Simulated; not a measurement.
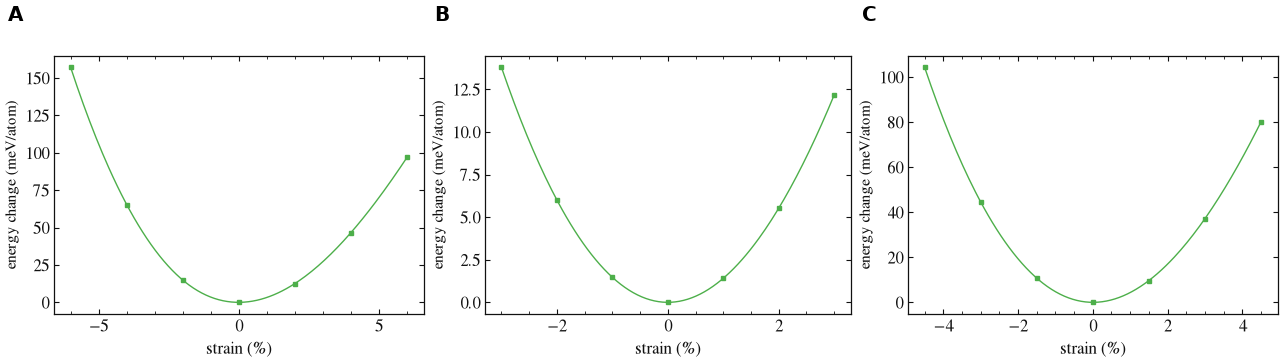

Each panel shows the energy change against strain for one of these solids: RhPb, P6/mmm (No. 191), 20.6 Å³/atom, strain kind biaxial ab; TiFe, Pm-3m (No. 221), 12.4 Å³/atom, strain kind uniaxial a; Y₂In, P6_3/mmc (No. 194), 27.3 Å³/atom, strain kind isotropic.

Computed with an electronic-structure code: energy, stress and cell of a relaxed crystal along a series of strains, atoms and what the cell freedom names relaxed within the symmetry; stress is positive in compression; plane waves with PAW datasets, Γ-centred k mesh; energies extrapolated to zero smearing. Level: PBEsol, no spin polarisation.

Question: Match the panels to the solids.

Answer: A is RhPb (energy change from 0 meV/atom to 157 meV/atom); B is TiFe (energy change from 0.00 meV/atom to 13.78 meV/atom); C is Y₂In (energy change from 0 meV/atom to 104 meV/atom).

For TiFe, limits of the calculation: no spin polarisation, a magnetic state may lie lower.

Time and hardware: 21 timed runs behind this (inputs of 2 to 6 atoms) needed 5 to 74 s of wall time each (median 23 s), on one thread of various AMD EPYC, Arm Neoverse and Intel Xeon processors. The hosts were shared, so the times are rough. The program was a development build.
